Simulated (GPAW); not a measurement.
System: CsCl-type CsBr, space group Pm-3m (No. 221), 2 atoms in the cell.

```xyz
2
Lattice="4.3256 0.0000 0.0000 0.0000 4.3256 0.0000 0.0000 0.0000 4.3256" Properties=species:S:1:pos:R:3 pbc="T T T"
Cs    0.0000    0.0000    0.0000
Br    2.1628    2.1628    2.1628
```

Method: PBEsol, PAW data sets generated in the run's folder for this functional, no spin polarisation, no spin-orbit coupling, 6×6×6 k mesh, 600 eV cutoff, Fermi-Dirac smearing of 0.05 eV (GPAW 26.7.0).

What will the band structure and density of states look like? The path is Γ–X–M–Γ–R–X|M–R.

The material is gapped. The gap along this path is 4.23 eV, from the valence-band top at M to the conduction-band bottom at Γ; the smallest direct gap, at Γ, is only slightly larger at 4.24 eV. At Γ the top valence band lies only 0.01 eV lower. The top valence level at M is a single band, not degenerate (spin aside). The direct gaps are 6.05 eV at X, 4.24 eV at Γ and 5.13 eV at M. Within the window shown, the tallest peak of the filled states lies 0.4 eV under the valence-band top, at about 5.4 states per eV and cell.

Spin-orbit coupling is left out, which matters for Cs and Br. LDA, GGA and most meta-GGA functionals understate gaps.

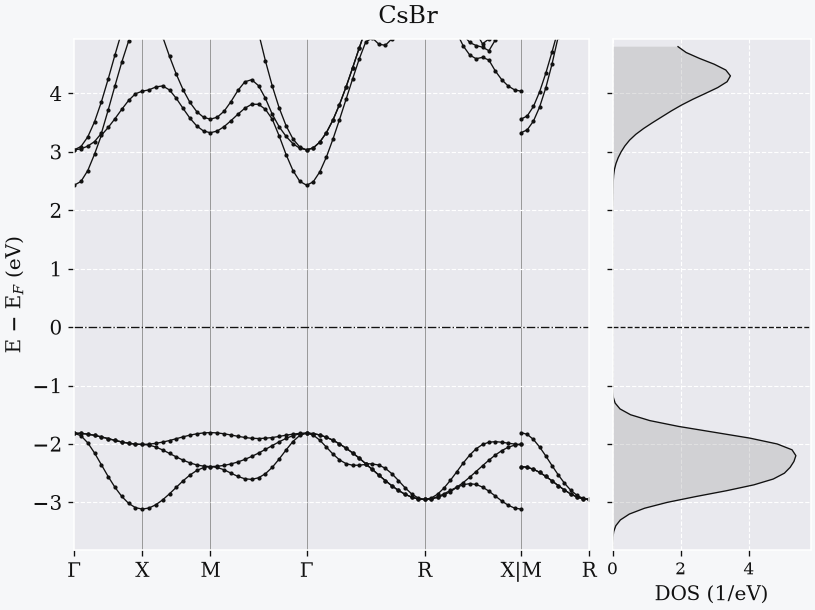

Band structure and density of states. Energies are counted from the Fermi level. The DOS curve is built from the levels of the k mesh with Gaussians 0.55 eV wide, which also blur the band edges; ripples of that width can come from the mesh.

Time and hardware: the PBEsol band structure behind this (2 atoms in its input) needed 59 s of wall time on one thread of Arm Neoverse V1. The host was shared with other jobs.
